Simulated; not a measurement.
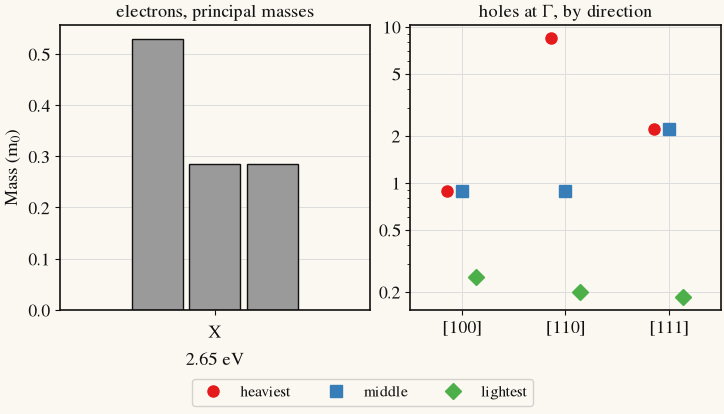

Effective masses at the band extrema of rocksalt MgS, space group Fm-3m (No. 225), 2 atoms in the primitive cell, in a cell relaxed beforehand (cubic a = 5.128 Å), in units of the free-electron mass, from finite differences of the levels. Left, the three principal masses of each conduction valley, with its energy above the valence top; right, the masses of the bands that meet at the valence top.

LDA, built-in PAW set, no spin polarisation, no spin-orbit coupling, 8×8×8 k mesh, 420 eV cutoff.

Q: What are the masses of the lowest valley?

A: It lies at X, 2.65 eV above the valence top, with one mass of 0.53 and two of 0.285. Its 3 equivalent valleys give a density-of-states mass N^(2/3) (m1 m2 m3)^(1/3) = 0.728, and averaged over them a conductivity mass 3/(1/m1 + 1/m2 + 1/m3) = 0.337.

Q: How do the hole masses depend on direction?

A: Along [100] 0.887, 0.887 and 0.247; along [110] 8.44, 0.887 and 0.198; along [111] 2.2, 2.2 and 0.186.

The PAW data sets were made with another functional. LDA, GGA and most meta-GGA functionals understate gaps. Without spin-orbit coupling the bands that meet at the top aren't the heavy and light holes of experiment. An understated gap makes light masses too light.

Run time: the run behind this (2 atoms in its input) took 0.68 s (wall time) on one thread of Intel Xeon 6975P-C (Granite Rapids), with a peak memory of 0.28 GiB. Launch command: `dft run input.yaml --threads 1 --pin off --max-ram 3072MiB --backend cpu --events-out ev --progress --plain --runs-dir out`. The host was shared, and the program was a development build.
